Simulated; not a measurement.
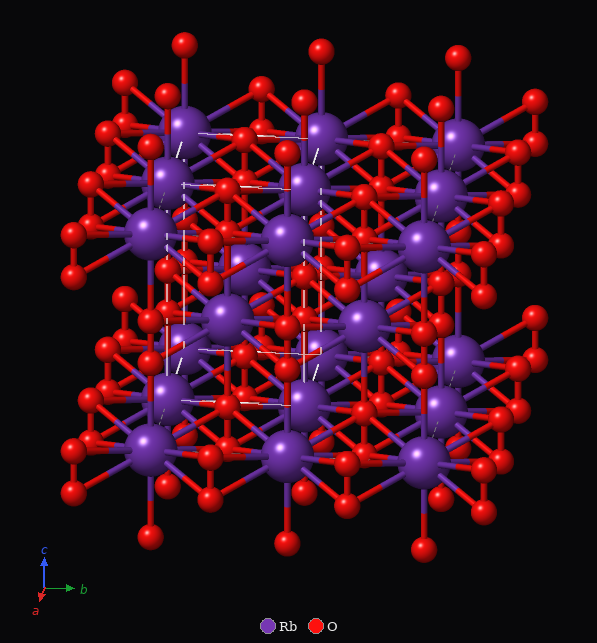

The image is a ball-and-stick drawing of a crystal, viewed from a general direction. The solid box is one conventional unit cell, and 2×2×1 cells are shown. Some neighbours outside the box are added. Cell: a = 4.088 Å, b = 4.088 Å, c = 6.908 Å, α = 90.00°, β = 90.00°, γ = 90.00°.

State composition, symmetry and coordination.

- Chemical formula RbO$_{2}$.
- It is body-centred tetragonal, space group I4/mmm (No. 139).
- With Z = 2, the cell contains 2 Rb, 4 O.
- About every Rb there are ten O at about 2.8 to 3.0 Å. Each O has five Rb and one O (about 2.8 to 3.0 Å to Rb, 1.3 Å to O).
- With all bonds counted the structure is a three-dimensional framework. Leaving out the bonds to Rb, what remains is separate O2 groups.

It goes back to a structure listed in the Materials Project. Earlier steps of the study may have refined or changed the cell and positions. It was run through an electronic-structure code as a DFT input.

Timing: a run of the PBE single point behind this (3 atoms in its input) needed 9.8 s on one thread (processor not recorded). The program was a development build.
